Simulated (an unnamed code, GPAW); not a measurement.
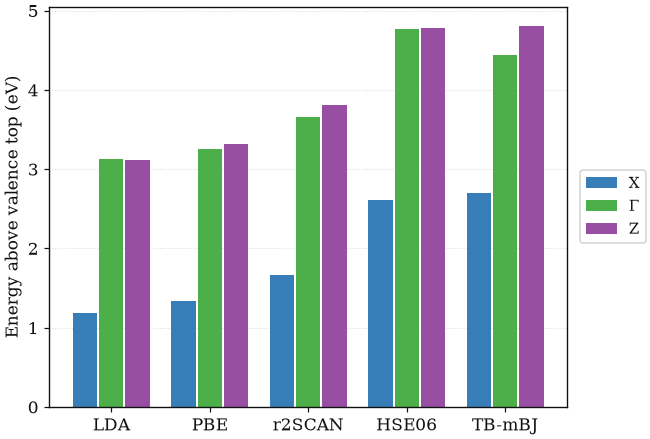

Lowest conduction level at each named k point, counted from the valence-band top at Z, by several methods on one cell of CaC₂, space group I4/mmm (No. 139), 3 atoms in the primitive cell; a = 3.869 Å, c = 6.404 Å (tetragonal axes). All runs are without spin-orbit coupling and carry no moments. In reduced coordinates of the cell that was run, X is (0.5, −0.5, 0) and Z is (0.5, 0.5, −0.5).

```
method  program  X (eV)  Γ (eV)  Z (eV)
   LDA  unnamed    1.18    3.13    3.11
   PBE  unnamed    1.34    3.26    3.32
r2SCAN  unnamed    1.66    3.66    3.81
 HSE06  unnamed    2.61    4.77    4.78
TB-mBJ     GPAW    2.70    4.44    4.81
```

Q: What does r2SCAN0 (15 %) give? It was run as: r2SCAN0 (15 %), unnamed-code PAW, 6×6×6 k mesh, 500 eV cutoff, Fermi-Dirac smearing of 0.05 eV (unnamed code).

A: r2SCAN0 (15 %) gives 2.79 eV at X, 4.94 eV at Γ and 5.03 eV at Z, which is +1.45 eV from PBE at X.

Q: Does r2SCAN0 (15 %) shift these levels rigidly from PBE?

A: The shifts are +1.45 eV at X, +1.68 eV at Γ and +1.71 eV at Z, and at points that aren't plotted +1.65 eV (N): over the named points that both runs hold, a spread of 0.26 eV on a mean of 1.62 eV, so one shift describes them only roughly.

Q: How do the methods rank at X?

A: From low to high: LDA 1.18, PBE 1.34, r2SCAN 1.66, HSE06 2.61, TB-mBJ 2.70, r2SCAN0 (15 %) 2.79 eV. Too close to rank are HSE06 against TB-mBJ (different programs, potentials and cutoffs) and TB-mBJ against r2SCAN0 (15 %) (different programs, potentials and cutoffs).

Settings. LDA: unnamed-code PAW, 10×10×10 k mesh, 420 eV cutoff, Fermi-Dirac smearing of 0.05 eV (unnamed code). PBE: unnamed-code PAW, 10×10×10 k mesh, 420 eV cutoff, Fermi-Dirac smearing of 0.05 eV (unnamed code). r2SCAN: unnamed-code PAW, 10×10×10 k mesh, 500 eV cutoff, Fermi-Dirac smearing of 0.05 eV (unnamed code). HSE06: unnamed-code PAW, 6×6×6 k mesh, 420 eV cutoff, Fermi-Dirac smearing of 0.05 eV (unnamed code). TB-mBJ: GPAW PAW data sets for LDA (gpaw-data 1.2.1), 6×6×6 k mesh, 800 eV cutoff, Fermi-Dirac smearing of 0.05 eV (GPAW 26.7.0).

These are six of the 16 methods that were run on this cell. The runs come from different programs and meshes, which adds differences of its own. The cell comes from a database of computed structures, and whether it is the stable form of this composition wasn't checked. LDA, r2SCAN, HSE06, TB-mBJ and r2SCAN0 (15 %): the PAW data sets were made with another functional. LDA, GGA and most meta-GGA functionals understate gaps. HSE06 and r2SCAN0 (15 %): the k mesh is thin for exact exchange. TB-mBJ: this is a model potential built to give gaps, with no total energy. In reduced coordinates of the cell that was run, N is (0.5, 0, 0).

Time and hardware: 6 timed runs behind this (inputs of 3 atoms), on 1 to 2 threads of various AMD EPYC, Arm Neoverse and Intel Xeon processors, plus one NVIDIA H100 GPU for one of the runs. For example: PBE single point in the unnamed code, 2.1 s on 2 threads; LDA band structure in the unnamed code, 8.4 s on one thread; r2SCAN single point in the unnamed code, 22 s on 2 threads; HSE06 band structure in the unnamed code, 67 s on one NVIDIA H100 GPU, with 2 threads. The hosts were shared, so the times are rough. The unnamed code was a development build.
